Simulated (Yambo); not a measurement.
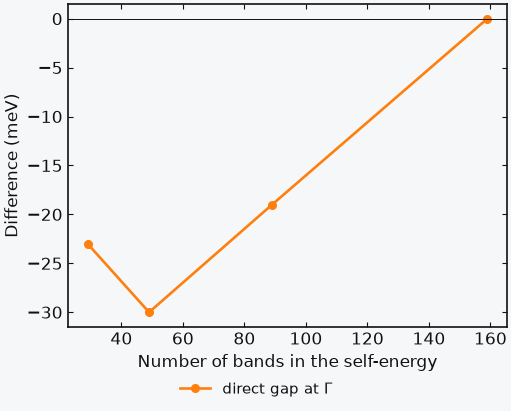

G0W0 gaps of zincblende InP, space group F-43m (No. 216), 2 atoms in the primitive cell (cubic a = 5.861 Å) as the number of bands in the self-energy is raised, all else fixed. The plot shows differences from the last run. Method: LDA, PseudoDojo 0.4.1 SR LDA standard, no spin polarisation, no spin-orbit coupling, 6×6×6 k mesh, 952 eV cutoff, fixed occupations (Yambo 5.3.0); in the last run, G0W0 with frequency dependence of W plasmon pole, bands in the response 159, bands in the self-energy 159, cutoff of the response matrix 6 Ry and cutoff of exchange and Vxc 70 Ry.

Which number of bands in the self-energy is enough for 10 meV?

Answer. The direct gap at Γ starts −23 meV from the last run and still moves by 19 meV in the last step, from 89 to 159. This holds at the response cutoff of these runs; a larger one needs more bands. The approach isn't monotonic for the direct gap at Γ.

| number of bands in the self-energy | direct gap at Γ (eV) |
| --- | --- |
| 29 | 0.952 |
| 49 | 0.945 |
| 89 | 0.956 |
| 159 | 0.975 |

The potentials hold a filled d shell without the s and p states of that shell, which can shift GW gaps by tenths of an eV, either way. Spin-orbit coupling is left out, which matters for In. The settings that aren't varied aren't converged either.

Cost: 4 timed runs behind this (inputs of 2 atoms) needed 11 to 39 s of wall time each, on one thread of AMD EPYC 7R43 (Zen 3). The hosts were shared with other jobs, which can slow a run. The ground-state runs before Yambo's aren't counted.
